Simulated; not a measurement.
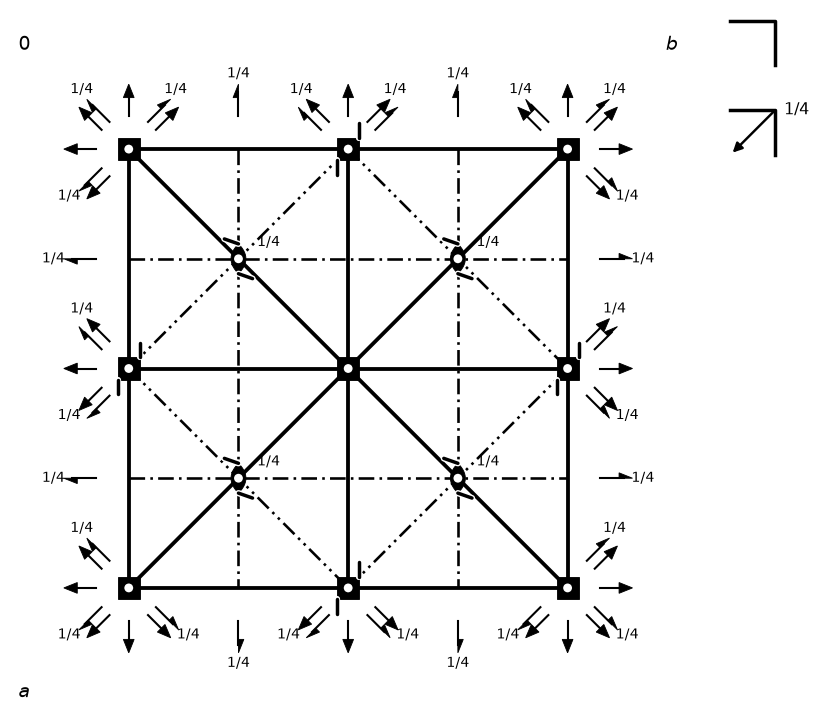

Symmetry elements of a space group, projected down c, computed from the operations of a computed or model structure of composition Ti2Pd.

Graphical symbols as in the International Tables (origin upper left, heights as fractions; handed screw axes are marked by their printed symbols).

### Identify the space group.

No. 139, I4/mmm; body-centred tetragonal, point group 4/mmm, 32 general positions a cell.

### List the elements shown.

4₂ axes along c at (0, 1/2), (1/2, 0); 4 axes along c at (0, 0), (1/2, 1/2); 2₁ axes along c at (1/4, 1/4), (1/4, 3/4), (3/4, 1/4), (3/4, 3/4); inversion centres at (0, 0), (0, 1/2), (1/4, 1/4; c height 1/4), (1/4, 3/4; c height 1/4), (1/2, 0), (1/2, 1/2), (3/4, 1/4; c height 1/4), (3/4, 3/4; c height 1/4); mirror planes holding c and [1 1 0] or [−1 1 0]; e glide planes holding c and [1 1 0] or [−1 1 0]; mirror planes normal to a, at x = 0, 1/2; n glide planes normal to a, at x = 1/4, 3/4; mirror planes normal to b, at y = 0, 1/2; n glide planes normal to b, at y = 1/4, 3/4; a mirror plane normal to c at height 0; an n glide plane normal to c at height 1/4; 2 axes along [1 1 0] at heights 0, 1/4; 2 axes along [−1 1 0] at heights 0, 1/4; 2 axes along a at height 0; 2 axes along b at height 0; 2₁ axes along [1 1 0] at heights 0, 1/4; 2₁ axes along [−1 1 0] at heights 0, 1/4; 2₁ axes along a at height 1/4; 2₁ axes along b at height 1/4. Heights repeat every half period; positions are (a, b) fractions, modulo 1.

### Write the general positions (in any order).

For each centring vector (0, 0, 0), (1/2, 1/2, 1/2):
x, y, z; −x, −y, −z; −y, x, z; y, −x, −z; −x, −y, z; x, y, −z; y, −x, z; −y, x, −z; x, −y, −z; −x, y, z; −y, −x, −z; y, x, z; −x, y, −z; x, −y, z; y, x, −z; −y, −x, z

The PBEsol cell relaxation behind this (3 atoms in its input) needed 72 s (wall time) on one thread (processor not recorded). The command was `dft run input.yaml --threads 1 --pin off --max-ram 1331MiB --backend cpu --events-out ev --progress --plain --runs-dir out`. The program was a development build.
